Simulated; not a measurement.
## Energy of HfO₂ along a strain of the cell

System: HfO₂ (3 atoms in the cell).
Method: DFT PBEsol, scalar-relativistic, plane waves, PAW, no spin polarisation.

The 6 runs differ only in the geometry, by a strain of the cell at fixed fractional positions. Against run 3, the strain is εxx = η. The structure derives from an entry of the Crystallography Open Database.

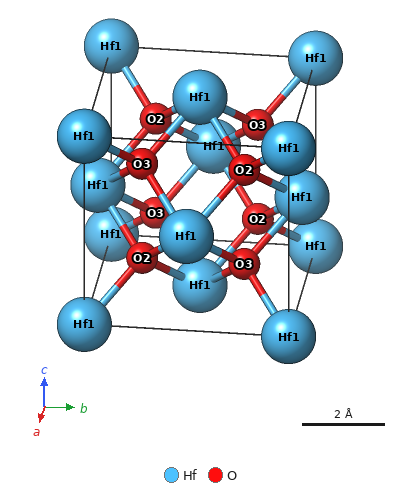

Figure 1. The structure of run 3 (ball-and-stick view of the cell 4 times as large as that of the calculation, set on its symmetry axes, seen at an oblique angle; atoms are numbered from 1 in the order of the input).

**Input of run 3**
```yaml
crystal:
  lattice:
    - [0.0, 2.5721283638, 2.5216944743]
    - [2.4964775296, 0.0, 2.5216944743]
    - [2.4964775296, 2.5721283638, 0.0]
  atoms:
    - { symbol: Hf, position: [0.0, 0.0, 0.0] }
    - { symbol: O, position: [0.25, 0.25, 0.25] }
    - { symbol: O, position: [0.75, 0.75, 0.75] }
basis:
  ecutwfc: 520.0
kpoints:
  mp_grid: { grid: [8, 8, 8] }
hamiltonian:
  xc: pbesol
scf:
  occupations: { method: gaussian, width: 0.05 }
output:
  forces: true
  stress: true
  eigenvalues: true
```

Command:
```bash
dft run input.yaml --threads 1 --pin off --max-ram 2048MiB --backend cpu --events-out ev --progress --plain --runs-dir out
```

Run 4 differs from it as follows:
```diff
-    - [2.4964775296, 0.0, 2.5216944743]
-    - [2.4964775296, 2.5721283638, 0.0]
+    - [2.5216944743, 0.0, 2.5216944743]
+    - [2.5216944743, 2.5721283638, 0.0]
```

**Results, with one run withheld**

```tsv
run	strain parameter η (%)	free energy per atom, from the lowest run given (meV)	pressure (GPa)	gap on the mesh (eV)
1	−3.0303	26.02	5.98	3.08
2	−2.0202	13.10	3.00	3.22
3	0.0000	0.00	−2.48	3.46
4	1.0101	?	?	?
5	2.0202	2.63	−7.38	3.50
6	3.0303	9.43	−9.62	3.44
```

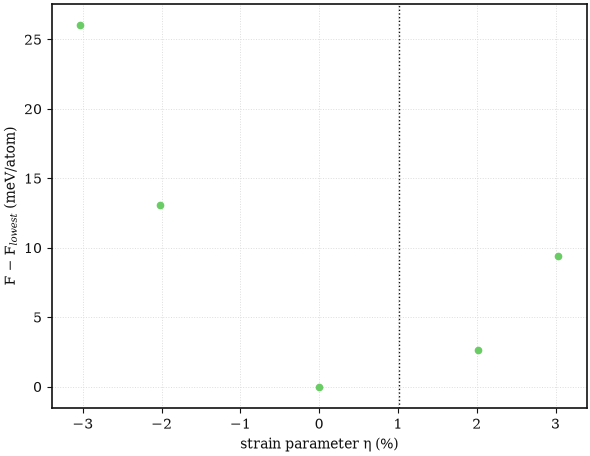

Figure 2. Free energy per atom of the runs given; the dotted line marks run 4.

Estimate the energy of run 4 from the others.

A cubic polynomial in the coordinate, fitted to the 5 runs given, misses them by at most 0.01 meV per atom. With x = η − 0.0000, it reads F = −0.0078231 − 2.4745 x + 1.9308 x² − 0.028624 x³ (meV per atom). At run 4 it gives −0.57 meV per atom, and the run itself gives −0.56. The fit has its minimum at η = 0.6502 %. The gap on the mesh lies between 3.08 eV (run 1) and 3.55 eV (run 4); run 4 has 3.55 eV. These are gaps of this functional on this mesh, which can miss the band edges; they aren't the measured gap.

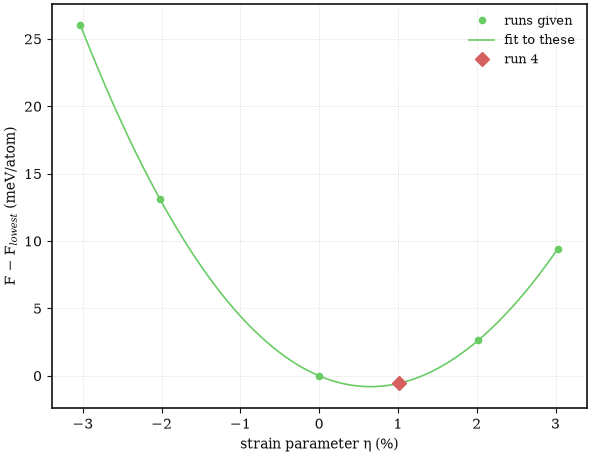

Figure 3. The fit and the withheld run.

**Output, shortened to warnings, some set-up lines, iterations and results (run 4)**
```
Basis set: ecut = 520 eV, 909 PW (Γ), exchange–correlation on 54×54×54 points (8 copies of the dense FFT grid, shifted against one another)
Symmetry: 16 space group operations
k-points: 59 of 512
Initial density: superposition of atomic densities (neutral atoms: chi_scale 0, normalization atom), corrected by the library's trained network
[...]
SCF iter   1: F=—  HF=-16725.084237 eV  |F-HF|=—  |Δ(HF+E_count)|=         —  Δρ=1.66e-2  dr2=7.26e-2  ethr=1.77e-3  ⟨swp⟩=4.4  Hψ=4964  notcnv=0
SCF iter   2: F=—  HF=-16725.073380 eV  |F-HF|=—  |Δ(HF+E_count)|=   1.09e-2  Δρ=1.03e-2  dr2=2.79e-2  ethr=1.91e-4  ⟨swp⟩=2.0  Hψ=2948  notcnv=0
SCF iter   3: F=—  HF=-16725.065832 eV  |F-HF|=—  |Δ(HF+E_count)|=   7.55e-3  Δρ=1.44e-3  dr2=2.60e-4  ethr=7.34e-5  ⟨swp⟩=2.0  Hψ=2460  notcnv=0
SCF iter   4: F=—  HF=-16725.065925 eV  |F-HF|=—  |Δ(HF+E_count)|=   9.34e-5  Δρ=6.11e-4  dr2=3.45e-5  ethr=6.85e-7  ⟨swp⟩=2.1  Hψ=2136  notcnv=0
SCF iter   5: F=—  HF=-16725.065952 eV  |F-HF|=—  |Δ(HF+E_count)|=   2.74e-5  Δρ=1.20e-4  dr2=1.45e-6  ethr=9.07e-8  ⟨swp⟩=2.0  Hψ=2312  notcnv=0
SCF iter   6: F=-16725.065954 eV  HF=-16725.065954 eV  |F-HF|=6.69e-9  |Δ(HF+E_count)|=   1.73e-6  Δρ=7.12e-6  dr2=7.88e-9  ethr=2.63e-10  ⟨swp⟩=5.8  Hψ=6115  notcnv=0
SCF 1 converged in 6 iterations: F = -16725.065954 eV  dr2 = 7.88e-9
SCF converged after 6 iterations
Free energy (F): -16725.065954 eV
Harris-Foulkes:  -16725.065954 eV  (|F-HF|=6.69e-9)
Internal energy: -16725.065954 eV  (E = F + TS)
E sigma→0 (E₀):  -16725.065954 eV
Fermi energy:    17.675567 eV
--- Per-component energies (eV) ---
  E_band       = 45.255172
  E_kinetic    = 769.533600
  E_local      = -5750.419615  (includes V_loc(G=0)·N_el)
  E_nonlocal   = -1140.419959
  E_hartree    = 2633.755386
  E_xc         = -443.099353
  E_vxc        = -452.701291  (∫ρ·V_xc dr)
  E_paw        = -7110.960866  (= ΣΔE_a)
  E_vpaw       = 1351.748724  (= ΣTr[D̂ρ^β])
  E_aug_tail   = 0.001565  (compensation charges beyond the density's cutoff)
  E_ewald      = -5684.778380
  E_core_change = 1.321667  (= ΣΔE_core)
  E_smearing   = -0.000000  (= −TS)
  E_closure    = -0.000000  (closes the sum)
  Σ components = -16725.065954   (vs F -16725.065954, Δ=0.00e0)
--- Forces (eV/Å), atoms counted from 1 ---
  atom   1  Hf    -0.00000000     0.00000000     0.00000000
  atom   2  O      0.00000000     0.00000000     0.00000000
  atom   3  O     -0.00000000     0.00000000     0.00000000
  max |Σ_I F_I| component: 1.58e-30 eV/Å
--- Stress (GPa, compression-positive) ---
       -1.974928       0.000000       0.000000
        0.000000     -11.046161       0.000000
        0.000000       0.000000      -1.974928
  P = ⅓ Tr σ = -4.9987 GPa (-49.987 kbar)
```

Notes: Spin–orbit coupling is left out, which matters for Hf.

Cost: 6 timed runs behind this (PBEsol single point; inputs of 3 atoms) took 1.2 to 1.8 s of wall time each (median 1.7 s), on one thread of AMD EPYC 9R45 (Zen 5). The hosts were shared with other jobs. The program was a development build.
